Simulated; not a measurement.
# TiO$_{2}$: geometry relaxation (part 1 of 2)

- system: TiO$_{2}$ (12 atoms in the cell)
- method: DFT r2SCAN, scalar-relativistic, plane waves, PAW, no spin polarisation

The structure derives from an entry of the Crystallography Open Database. Figures and captions count atoms from 1; the log counts them from 0 in places.

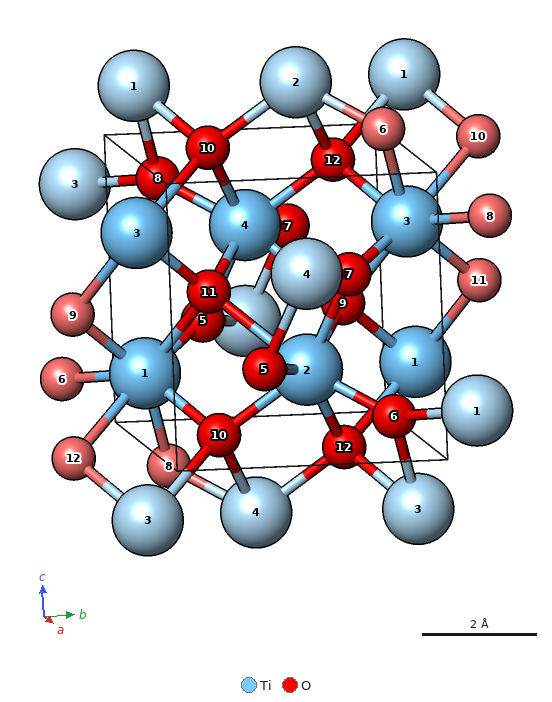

Fig. 1: The structure as given in the input (ball-and-stick view of the cell of the calculation, seen slightly off an axis; neighbours outside the cell are drawn fainter; atoms are numbered from 1 in the order of the input).

### Summary

- outcome: converged
- space group (tolerance 0.01 Å): P2₁/c (14)
- electrons treated: 96
- free energy: −14584.8368 eV
- Fermi energy: 11.327 eV
- gap on the k-point mesh: 2.70 eV
- pressure: −0.02 GPa
- final volume: 116.12 Å³
- largest force (length of the vector) at the end: 0.004 eV/Å
- final cell: a = 4.804 Å, b = 4.866 Å, c = 5.042 Å, α = 90.00°, β = 99.88°, γ = 90.00°
- hardware: 8 threads of an x86-64 CPU, shared host
- wall time: 70 s (CPU time 6.5 min)
- peak memory: 1.3 GiB

### The input
```yaml
crystal:
  lattice:
    - [4.8024411267, 0.0, -0.0653077282]
    - [0.0, 4.8733346319, 0.0]
    - [-0.8077807013, 0.0, 4.9851487463]
  atoms:
    - { symbol: Ti, position: [0.2765147681, 0.0547718284, 0.2158392007] }
    - { symbol: Ti, position: [0.7234852319, 0.5547718284, 0.2841607993] }
    - { symbol: Ti, position: [0.7234852319, 0.9452281716, 0.7841607993] }
    - { symbol: Ti, position: [0.2765147681, 0.4452281716, 0.7158392007] }
    - { symbol: O, position: [0.0630655833, 0.322902315, 0.3526492349] }
    - { symbol: O, position: [0.9369344167, 0.822902315, 0.1473507651] }
    - { symbol: O, position: [0.9369344167, 0.677097685, 0.6473507651] }
    - { symbol: O, position: [0.0630655833, 0.177097685, 0.8526492349] }
    - { symbol: O, position: [0.4475155433, 0.7582793157, 0.4608005765] }
    - { symbol: O, position: [0.5524844567, 0.2582793157, 0.0391994235] }
    - { symbol: O, position: [0.5524844567, 0.2417206843, 0.5391994235] }
    - { symbol: O, position: [0.4475155433, 0.7417206843, 0.9608005765] }
basis:
  ecutwfc: 500
kpoints:
  mp_grid: { grid: [6, 6, 6] }
hamiltonian:
  xc: r2scan
scf:
  occupations: { method: gaussian, width: 0.02 }
output:
  forces: true
  stress: true
  eigenvalues: true
  write_density: true
  write_potential: true
  elf: true
  volumetric_format: npy
relax:
  adjacent_minimum: "off"
  f_tol: 0.005
  max_steps: 80
  cell: { stress_tol: 0.05 }
```

Run as:
```bash
dft run input.yaml --threads 8 --pin off --max-ram 22528MiB --backend cpu --events-out ev --progress --plain --runs-dir out
```

### Log
```
Engine: dft, x86_64-unknown-linux-gnu
Pseudopotentials: kind: paw
Pseudopotential: Ti, paw, valence charge 12, recommended cutoff 500 eV (meta_gga), Ti.paw
Pseudopotential: O, paw, valence charge 6, recommended cutoff 500 eV (meta_gga), O.paw
Functional definition: r2SCAN
  parameter k0 = 0.174
  parameter k1 = 0.065
  parameter a1 = 4.9479
  exchange = r2scan_x(k0 = k0, k1 = k1, a1 = a1)
  correlation = r2scan_c
Crystal: 12 atoms, lattice volume = 116.415 Å³
Basis set: ecut = 500 eV, 2963 PW (Γ), exchange–correlation on 144×144×160 points (64 copies of the dense FFT grid, shifted against one another)
Bands: 60, of which v1, the nominal top of the filled ones, is band 48 counted from 1 (47 counted from 0)
Symmetry: 4 space group operations
Space group: P21/c (ITA 14), of the structure as read, at distance tolerance 4.9e-5 Å
k-points: 80 of 216
Non-local potential: Ti, projectors of the file, l = 0: 3, l = 1: 2, l = 2: 3, l = 3: 1
Non-local potential: O, projectors of the file, l = 0: 2, l = 1: 2, l = 2: 1
PAW form: soft (Blöchl's): semilocal exchange-correlation on the pseudo side does not see the compensation charge
PAW frozen core: Ti, regenerated for the run's functional (the file was generated under x = pbe(κ = 0.804, μ = 0.2195149727645171), c = pbe(β = 0.06672455060314922))
PAW frozen core: O, regenerated for the run's functional (the file was generated under x = pbe(κ = 0.804, μ = 0.2195149727645171), c = pbe(β = 0.06672455060314922))
PAW one-centre angular grid: Ti, 590 points (default); XC on 160 Gauss nodes
PAW one-centre angular grid: O, 302 points (default); XC on 160 Gauss nodes
Initial density: superposition of atomic densities (neutral atoms: chi_scale 0, normalization atom), corrected by the library's trained network
Initial wavefunctions: pseudopotential atomic-orbital guess
Functional: x = r2scan, c = r2scan; τ floored in thin density (d = 2e-4 eV/Å³)
SCF iter   1: F=—  HF=-14584.654218 eV  |F-HF|=—  |Δ(HF+E_count)|=         —  Δρ=2.65e-2  dr2=9.39e-1  dr2_τ=7.83e-1  ethr=1.77e-3  ⟨swp⟩=5.8  Hψ=17967  notcnv=0  defer=3
preconditioner: auto → Resta (q_TF=auto, 2.642 Å⁻¹)  ε∞=7.3  [insulator: Δε(μ)=3.102 eV  Ē_g=10.962 eV  σ=0.020 eV  W_gap=1.00  n_scr=30 (ndim 8)  ℏωp=27.5 eV  f_vac=0.024  D(μ)=0.00/eV (n_scr^D=0)  ε∞_Penn≈7.3]
SCF iter   2: F=—  HF=-14584.841327 eV  |F-HF|=—  |Δ(HF+E_count)|=   1.87e-1  Δρ=1.25e-2  dr2=9.02e-2  dr2_τ=5.09e-2  ethr=9.78e-4  ⟨swp⟩=3.0  Hψ=9843  notcnv=0  defer=490
SCF iter   3: F=—  HF=-14584.832858 eV  |F-HF|=—  |Δ(HF+E_count)|=   8.47e-3  Δρ=4.45e-3  dr2=1.24e-2  dr2_τ=1.24e-3  ethr=9.40e-5  ⟨swp⟩=2.0  Hψ=7224  notcnv=0  defer=490
SCF iter   4: F=—  HF=-14584.834413 eV  |F-HF|=—  |Δ(HF+E_count)|=   1.55e-3  Δρ=1.37e-3  dr2=1.41e-3  dr2_τ=2.63e-4  ethr=1.29e-5  ⟨swp⟩=2.0  Hψ=6694  notcnv=0  defer=490
SCF iter   5: F=—  HF=-14584.834450 eV  |F-HF|=—  |Δ(HF+E_count)|=   3.67e-5  Δρ=3.81e-4  dr2=1.27e-4  dr2_τ=2.26e-5  ethr=1.47e-6  ⟨swp⟩=2.0  Hψ=7166  notcnv=0  defer=490
SCF iter   6: F=—  HF=-14584.834445 eV  |F-HF|=—  |Δ(HF+E_count)|=   4.40e-6  Δρ=1.27e-4  dr2=2.91e-5  dr2_τ=2.15e-6  ethr=1.32e-7  ⟨swp⟩=2.0  Hψ=6859  notcnv=0  defer=490
SCF iter   7: F=—  HF=-14584.834443 eV  |F-HF|=—  |Δ(HF+E_count)|=   1.70e-6  Δρ=3.14e-5  dr2=1.40e-6  dr2_τ=6.36e-8  ethr=3.03e-8  ⟨swp⟩=2.0  Hψ=6506  notcnv=0  defer=490
SCF iter   8: F=—  HF=-14584.834444 eV  |F-HF|=—  |Δ(HF+E_count)|=   2.34e-7  Δρ=9.62e-6  dr2=1.24e-7  dr2_τ=7.51e-9  ethr=1.46e-9  ⟨swp⟩=2.0  Hψ=6578  notcnv=0  defer=490
SCF iter   9: F=-14584.834444 eV  HF=-14584.834444 eV  |F-HF|=3.15e-10  |Δ(HF+E_count)|=  1.20e-10  Δρ=1.63e-6  dr2=3.29e-9  dr2_τ=2.07e-10  ethr=1.04e-10  ⟨swp⟩=13.7  Hψ=30622  notcnv=0
SCF 1 converged in 9 iterations: F = -14584.834444 eV  dr2 = 3.29e-9
  greatest PAW one-centre occupation: 0.999 electrons in one spin orbital (limit 2), on the Ti atom at site 3 (counted from 0), in its partial waves of l = 0
relax step   1: F+E_penalty+E_count = -14584.83444366 eV  Δ(F+E_penalty+E_count) = +0.000e0 eV  max|allowed force component| = 4.052e-2 eV/Å  Δτ_max = 0.0000 Å  P = -0.200 GPa  Ω = 116.415 Å³  (9 SCF iters, dr2 threshold 1.00e-7 eV, accepted)
Crystal: 12 atoms, lattice volume = 116.312 Å³
Basis set: ecut = 500 eV, 2955 PW (Γ), exchange–correlation on 144×144×160 points (64 copies of the dense FFT grid, shifted against one another)
Initial density: handed on by an earlier stage of this run
Initial wavefunctions: those handed on with the density
iter 1 solved again at ethr=8.85e-8 eV; its pass at ethr=3.10e-3 eV (dr2=8.49e-5 eV) is discarded
SCF iter   1: F=—  HF=-14584.834973 eV  |F-HF|=—  |Δ(HF+E_count)|=         —  Δρ=3.54e-4  dr2=8.38e-5  dr2_τ=1.88e-3  ethr=8.85e-8  ⟨swp⟩=2.8  Hψ=21818  notcnv=0
preconditioner: auto → Resta (q_TF=auto, 2.642 Å⁻¹)  ε∞=7.8  [insulator: Δε(μ)=2.715 eV  Ē_g=10.562 eV  σ=0.020 eV  W_gap=1.00  n_scr=30 (ndim 8)  ℏωp=27.5 eV  f_vac=0.025  D(μ)=0.00/eV (n_scr^D=0)  ε∞_Penn≈7.8]
SCF iter   2: F=—  HF=-14584.835327 eV  |F-HF|=—  |Δ(HF+E_count)|=   3.54e-4  Δρ=1.96e-4  dr2=2.59e-5  dr2_τ=3.01e-6  ethr=8.73e-8  ⟨swp⟩=2.0  Hψ=8650  notcnv=0
SCF iter   3: F=—  HF=-14584.835329 eV  |F-HF|=—  |Δ(HF+E_count)|=   1.58e-6  Δρ=9.85e-5  dr2=9.75e-6  dr2_τ=1.42e-6  ethr=2.70e-8  ⟨swp⟩=2.0  Hψ=6768  notcnv=0
SCF iter   4: F=—  HF=-14584.835328 eV  |F-HF|=—  |Δ(HF+E_count)|=   5.41e-7  Δρ=3.04e-5  dr2=6.87e-7  dr2_τ=1.04e-7  ethr=1.02e-8  ⟨swp⟩=2.0  Hψ=6999  notcnv=0
SCF iter   5: F=-14584.835328 eV  HF=-14584.835328 eV  |F-HF|=5.79e-8  |Δ(HF+E_count)|=   1.94e-7  Δρ=1.34e-5  dr2=9.59e-8  dr2_τ=1.58e-8  ethr=5.19e-10  ⟨swp⟩=10.8  Hψ=31002  notcnv=0
SCF 2 converged in 5 iterations: F = -14584.835328 eV  dr2 = 9.59e-8
relax step   2: F+E_penalty+E_count = -14584.83532822 eV  Δ(F+E_penalty+E_count) = -8.846e-4 eV  max|allowed force component| = 3.229e-2 eV/Å  Δτ_max = 0.0020 Å  P = -0.040 GPa  Ω = 116.312 Å³  energy of the carried Pulay correction = +7.941e-5 eV  (5 SCF iters, dr2 threshold 4.99e-7 eV, accepted)
Crystal: 12 atoms, lattice volume = 116.212 Å³
Basis set: ecut = 500 eV, 2947 PW (Γ), exchange–correlation on 144×144×160 points (64 copies of the dense FFT grid, shifted against one another)
iter 1 solved again at ethr=4.49e-7 eV; its pass at ethr=3.10e-3 eV (dr2=4.31e-4 eV) is discarded
SCF iter   1: F=—  HF=-14584.835570 eV  |F-HF|=—  |Δ(HF+E_count)|=         —  Δρ=7.38e-4  dr2=4.39e-4  dr2_τ=7.96e-3  ethr=4.49e-7  ⟨swp⟩=2.8  Hψ=20461  notcnv=0  defer=2
preconditioner: auto → Resta (q_TF=auto, 2.643 Å⁻¹)  ε∞=7.8  [insulator: Δε(μ)=2.717 eV  Ē_g=10.563 eV  σ=0.020 eV  W_gap=1.00  n_scr=30 (ndim 8)  ℏωp=27.6 eV  f_vac=0.025  D(μ)=0.00/eV (n_scr^D=0)  ε∞_Penn≈7.8]
SCF iter   2: F=—  HF=-14584.836452 eV  |F-HF|=—  |Δ(HF+E_count)|=   8.82e-4  Δρ=4.22e-4  dr2=1.54e-4  dr2_τ=1.20e-5  ethr=4.49e-7  ⟨swp⟩=2.0  Hψ=8362  notcnv=0
SCF iter   3: F=—  HF=-14584.836441 eV  |F-HF|=—  |Δ(HF+E_count)|=   1.19e-5  Δρ=2.03e-4  dr2=3.94e-5  dr2_τ=7.04e-6  ethr=1.60e-7  ⟨swp⟩=2.0  Hψ=7335  notcnv=0
SCF iter   4: F=—  HF=-14584.836438 eV  |F-HF|=—  |Δ(HF+E_count)|=   2.92e-6  Δρ=6.80e-5  dr2=2.90e-6  dr2_τ=4.75e-7  ethr=4.10e-8  ⟨swp⟩=2.0  Hψ=7302  notcnv=0
SCF iter   5: F=—  HF=-14584.836439 eV  |F-HF|=—  |Δ(HF+E_count)|=   9.62e-7  Δρ=3.65e-5  dr2=6.50e-7  dr2_τ=9.83e-8  ethr=3.02e-9  ⟨swp⟩=2.0  Hψ=6511  notcnv=0
SCF iter   6: F=—  HF=-14584.836439 eV  |F-HF|=—  |Δ(HF+E_count)|=   5.47e-7  Δρ=1.70e-5  dr2=3.13e-7  dr2_τ=4.31e-8  ethr=6.77e-10  ⟨swp⟩=2.0  Hψ=7360  notcnv=0
SCF iter   7: F=-14584.836439 eV  HF=-14584.836439 eV  |F-HF|=3.05e-9  |Δ(HF+E_count)|=   4.49e-8  Δρ=3.20e-6  dr2=4.45e-9  dr2_τ=6.28e-10  ethr=6.79e-11  ⟨swp⟩=8.3  Hψ=31374  notcnv=0
SCF 3 converged in 7 iterations: F = -14584.836439 eV  dr2 = 4.45e-9
relax step   3: F+E_penalty+E_count = -14584.83643907 eV  Δ(F+E_penalty+E_count) = -1.111e-3 eV  max|allowed force component| = 1.928e-2 eV/Å  Δτ_max = 0.0048 Å  P = +0.036 GPa  Ω = 116.212 Å³  energy of the carried Pulay correction = +1.569e-4 eV  (7 SCF iters, dr2 threshold 6.52e-8 eV, accepted)
Crystal: 12 atoms, lattice volume = 116.150 Å³
iter 1 solved again at ethr=3.11e-7 eV; its pass at ethr=3.10e-3 eV (dr2=2.98e-4 eV) is discarded
SCF iter   1: F=—  HF=-14584.836346 eV  |F-HF|=—  |Δ(HF+E_count)|=         —  Δρ=6.43e-4  dr2=2.96e-4  dr2_τ=6.72e-3  ethr=3.11e-7  ⟨swp⟩=2.4  Hψ=19562  notcnv=0  defer=1
preconditioner: auto → Resta (q_TF=auto, 2.643 Å⁻¹)  ε∞=7.8  [insulator: Δε(μ)=2.710 eV  Ē_g=10.561 eV  σ=0.020 eV  W_gap=1.00  n_scr=30 (ndim 8)  ℏωp=27.6 eV  f_vac=0.025  D(μ)=0.00/eV (n_scr^D=0)  ε∞_Penn≈7.8]
SCF iter   2: F=—  HF=-14584.836884 eV  |F-HF|=—  |Δ(HF+E_count)|=   5.38e-4  Δρ=3.66e-4  dr2=1.01e-4  dr2_τ=9.84e-6  ethr=3.08e-7  ⟨swp⟩=2.1  Hψ=8441  notcnv=0
SCF iter   3: F=—  HF=-14584.836886 eV  |F-HF|=—  |Δ(HF+E_count)|=   2.16e-6  Δρ=1.64e-4  dr2=2.50e-5  dr2_τ=4.67e-6  ethr=1.05e-7  ⟨swp⟩=2.0  Hψ=7302  notcnv=0
SCF iter   4: F=—  HF=-14584.836879 eV  |F-HF|=—  |Δ(HF+E_count)|=   7.14e-6  Δρ=5.64e-5  dr2=2.11e-6  dr2_τ=3.71e-7  ethr=2.60e-8  ⟨swp⟩=2.0  Hψ=7338  notcnv=0
SCF iter   5: F=—  HF=-14584.836879 eV  |F-HF|=—  |Δ(HF+E_count)|=   6.48e-7  Δρ=3.01e-5  dr2=4.31e-7  dr2_τ=6.79e-8  ethr=2.20e-9  ⟨swp⟩=2.0  Hψ=6534  notcnv=0
SCF iter   6: F=—  HF=-14584.836880 eV  |F-HF|=—  |Δ(HF+E_count)|=   4.12e-7  Δρ=1.30e-5  dr2=1.86e-7  dr2_τ=2.41e-8  ethr=4.49e-10  ⟨swp⟩=2.0  Hψ=7360  notcnv=0
SCF iter   7: F=-14584.836880 eV  HF=-14584.836880 eV  |F-HF|=1.53e-9  |Δ(HF+E_count)|=   2.01e-8  Δρ=2.57e-6  dr2=3.38e-9  dr2_τ=3.66e-10  ethr=4.32e-11  ⟨swp⟩=8.1  Hψ=30637  notcnv=0
SCF 4 converged in 7 iterations: F = -14584.836880 eV  dr2 = 3.38e-9
relax step   4: F+E_penalty+E_count = -14584.83687988 eV  Δ(F+E_penalty+E_count) = -4.408e-4 eV  max|allowed force component| = 9.542e-3 eV/Å  Δτ_max = 0.0053 Å  P = -0.005 GPa  Ω = 116.150 Å³  energy of the carried Pulay correction = +2.055e-4 eV  (7 SCF iters, dr2 threshold 4.15e-8 eV, accepted)
Crystal: 12 atoms, lattice volume = 116.095 Å³
Basis set: ecut = 500 eV, 2943 PW (Γ), exchange–correlation on 144×144×160 points (64 copies of the dense FFT grid, shifted against one another)
iter 1 solved again at ethr=6.72e-8 eV; its pass at ethr=3.10e-3 eV (dr2=6.45e-5 eV) is discarded
SCF iter   1: F=—  HF=-14584.836897 eV  |F-HF|=—  |Δ(HF+E_count)|=         —  Δρ=2.78e-4  dr2=6.32e-5  dr2_τ=1.15e-3  ethr=6.72e-8  ⟨swp⟩=2.5  Hψ=21128  notcnv=0
preconditioner: auto → Resta (q_TF=auto, 2.643 Å⁻¹)  ε∞=7.8  [insulator: Δε(μ)=2.705 eV  Ē_g=10.562 eV  σ=0.020 eV  W_gap=1.00  n_scr=30 (ndim 8)  ℏωp=27.6 eV  f_vac=0.024  D(μ)=0.00/eV (n_scr^D=0)  ε∞_Penn≈7.8]
SCF iter   2: F=—  HF=-14584.836969 eV  |F-HF|=—  |Δ(HF+E_count)|=   7.21e-5  Δρ=1.58e-4  dr2=2.21e-5  dr2_τ=2.11e-6  ethr=6.58e-8  ⟨swp⟩=2.0  Hψ=7360  notcnv=0
SCF iter   3: F=—  HF=-14584.836958 eV  |F-HF|=—  |Δ(HF+E_count)|=   1.02e-5  Δρ=8.89e-5  dr2=8.15e-6  dr2_τ=9.32e-7  ethr=2.30e-8  ⟨swp⟩=2.0  Hψ=6547  notcnv=0
SCF iter   4: F=—  HF=-14584.836958 eV  |F-HF|=—  |Δ(HF+E_count)|=   1.70e-7  Δρ=2.49e-5  dr2=3.99e-7  dr2_τ=7.16e-8  ethr=8.48e-9  ⟨swp⟩=2.0  Hψ=7273  notcnv=0
SCF iter   5: F=—  HF=-14584.836958 eV  |F-HF|=—  |Δ(HF+E_count)|=   1.62e-7  Δρ=1.14e-5  dr2=8.24e-8  dr2_τ=8.12e-9  ethr=4.16e-10  ⟨swp⟩=2.0  Hψ=6828  notcnv=0
SCF iter   6: F=—  HF=-14584.836958 eV  |F-HF|=—  |Δ(HF+E_count)|=   5.69e-8  Δρ=6.17e-6  dr2=3.42e-8  dr2_τ=5.16e-9  ethr=3.25e-11  ⟨swp⟩=9.9  Hψ=28968  notcnv=0
SCF iter   7: F=-14584.836958 eV  HF=-14584.836958 eV  |F-HF|=4.71e-10  |Δ(HF+E_count)|=   3.98e-9  Δρ=1.40e-6  dr2=1.25e-9  dr2_τ=9.65e-11  ethr=3.25e-11  ⟨swp⟩=8.0  Hψ=24879  notcnv=0
SCF 5 converged in 7 iterations: F = -14584.836958 eV  dr2 = 1.25e-9
relax step   5: F+E_penalty+E_count = -14584.83695845 eV  Δ(F+E_penalty+E_count) = -7.857e-5 eV  max|allowed force component| = 2.211e-2 eV/Å  Δτ_max = 0.0024 Å  P = +0.067 GPa  Ω = 116.095 Å³  energy of the carried Pulay correction = +2.481e-4 eV  (7 SCF iters, dr2 threshold 3.12e-8 eV, accepted)
Crystal: 12 atoms, lattice volume = 116.119 Å³
iter 1 solved again at ethr=1.50e-8 eV; its pass at ethr=3.10e-3 eV (dr2=1.44e-5 eV) is discarded
SCF iter   1: F=—  HF=-14584.836922 eV  |F-HF|=—  |Δ(HF+E_count)|=         —  Δρ=1.50e-4  dr2=1.27e-5  dr2_τ=1.94e-4  ethr=1.50e-8  ⟨swp⟩=2.2  Hψ=19312  notcnv=0
preconditioner: auto → Resta (q_TF=auto, 2.643 Å⁻¹)  ε∞=7.8  [insulator: Δε(μ)=2.702 eV  Ē_g=10.559 eV  σ=0.020 eV  W_gap=1.00  n_scr=30 (ndim 8)  ℏωp=27.6 eV  f_vac=0.025  D(μ)=0.00/eV (n_scr^D=0)  ε∞_Penn≈7.8]
SCF iter   2: F=—  HF=-14584.836979 eV  |F-HF|=—  |Δ(HF+E_count)|=   5.64e-5  Δρ=7.05e-5  dr2=2.64e-6  dr2_τ=4.46e-7  ethr=1.33e-8  ⟨swp⟩=2.0  Hψ=8640  notcnv=0
SCF iter   3: F=—  HF=-14584.836979 eV  |F-HF|=—  |Δ(HF+E_count)|=   3.82e-7  Δρ=2.52e-5  dr2=4.41e-7  dr2_τ=6.46e-8  ethr=2.75e-9  ⟨swp⟩=2.1  Hψ=7555  notcnv=0
SCF iter   4: F=—  HF=-14584.836979 eV  |F-HF|=—  |Δ(HF+E_count)|=   1.20e-7  Δρ=7.37e-6  dr2=6.58e-8  dr2_τ=5.77e-9  ethr=4.59e-10  ⟨swp⟩=2.0  Hψ=7134  notcnv=0
SCF iter   5: F=—  HF=-14584.836979 eV  |F-HF|=—  |Δ(HF+E_count)|=   6.41e-9  Δρ=5.37e-6  dr2=3.23e-8  dr2_τ=3.67e-9  ethr=3.18e-11  ⟨swp⟩=9.8  Hψ=28366  notcnv=0
SCF iter   6: F=-14584.836979 eV  HF=-14584.836979 eV  |F-HF|=3.89e-10  |Δ(HF+E_count)|=   3.52e-9  Δρ=1.29e-6  dr2=1.79e-9  dr2_τ=1.53e-10  ethr=3.18e-11  ⟨swp⟩=7.9  Hψ=24839  notcnv=0
SCF 6 converged in 6 iterations: F = -14584.836979 eV  dr2 = 1.79e-9
  greatest PAW one-centre occupation: 0.999 electrons in one spin orbital (limit 2), on the Ti atom at site 2 (counted from 0), in its partial waves of l = 0
relax step   6: F+E_penalty+E_count = -14584.83697905 eV  Δ(F+E_penalty+E_count) = -2.060e-5 eV  max|allowed force component| = 3.954e-3 eV/Å  Δτ_max = 0.0007 Å  P = -0.018 GPa  Ω = 116.119 Å³  energy of the carried Pulay correction = +2.291e-4 eV  (6 SCF iters, dr2 threshold 3.05e-8 eV, accepted)
Initial wavefunctions: pseudopotential atomic-orbital guess (no wavefunctions were taken with the density)
iter 1 solved again at ethr=1.75e-8 eV; its pass at ethr=3.10e-3 eV (dr2=1.68e-5 eV) is discarded
SCF iter   1: F=—  HF=-14584.836752 eV  |F-HF|=—  |Δ(HF+E_count)|=         —  Δρ=1.51e-5  dr2=1.80e-8  dr2_τ=9.18e-8  ethr=1.75e-8  ⟨swp⟩=3.8  Hψ=31006  notcnv=0
SCF iter   2: F=—  HF=-14584.836752 eV  |F-HF|=—  |Δ(HF+E_count)|=   1.75e-7  Δρ=7.83e-6  dr2=5.53e-9  dr2_τ=2.03e-8  ethr=1.88e-11  ⟨swp⟩=3.0  Hψ=9099  notcnv=0
SCF iter   3: F=—  HF=-14584.836752 eV  |F-HF|=—  |Δ(HF+E_count)|=   7.80e-8  Δρ=1.37e-6  dr2=1.39e-9  dr2_τ=3.67e-10  ethr=5.77e-12  ⟨swp⟩=2.0  Hψ=7360  notcnv=0
SCF iter   4: F=-14584.836752 eV  HF=-14584.836752 eV  |F-HF|=0.00e0  |Δ(HF+E_count)|=  2.47e-10  Δρ=2.97e-7  dr2=1.11e-10  dr2_τ=1.75e-11  ethr=1.00e-12  ⟨swp⟩=5.2  Hψ=24145  notcnv=0
SCF 7 converged in 4 iterations: F = -14584.836752 eV  dr2 = 1.11e-10
relax step   7: F+E_penalty+E_count = -14584.83675179 eV  Δ(F+E_penalty+E_count) = +2.273e-4 eV  max|allowed force component| = 3.945e-3 eV/Å  Δτ_max = 0.0000 Å  P = -0.017 GPa  Ω = 116.119 Å³  stress off target by 2.99e-2 GPa  SCF on the basis re-selected at this cell (its energy is not comparable with the rows above)  (4 SCF iters)
```

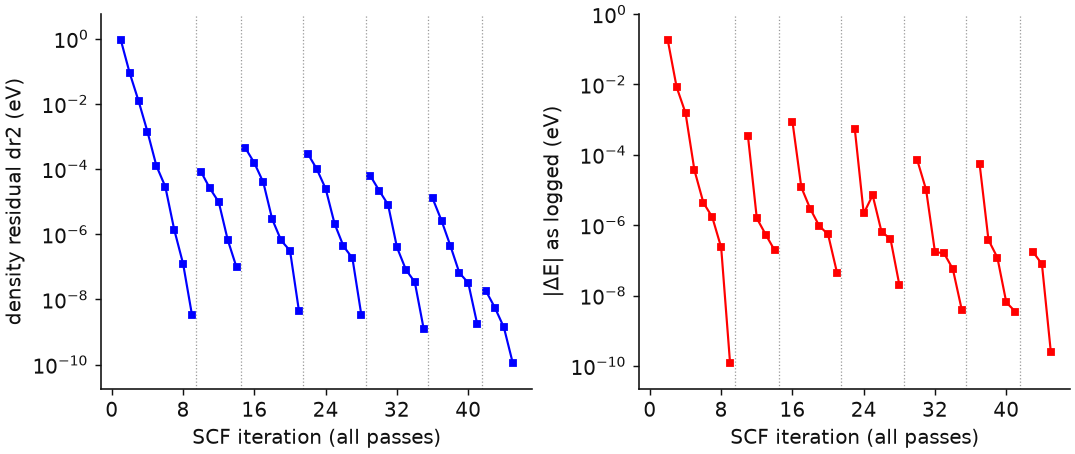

Fig. 2: Convergence of the self-consistent field: density residual dr2 and size of the energy change against the SCF iteration. The dotted lines part the SCF passes of the relaxation: geometry steps, rejected trials and re-solves on a re-selected basis. The 7 passes take 4 to 9 iterations each, 45 in all.
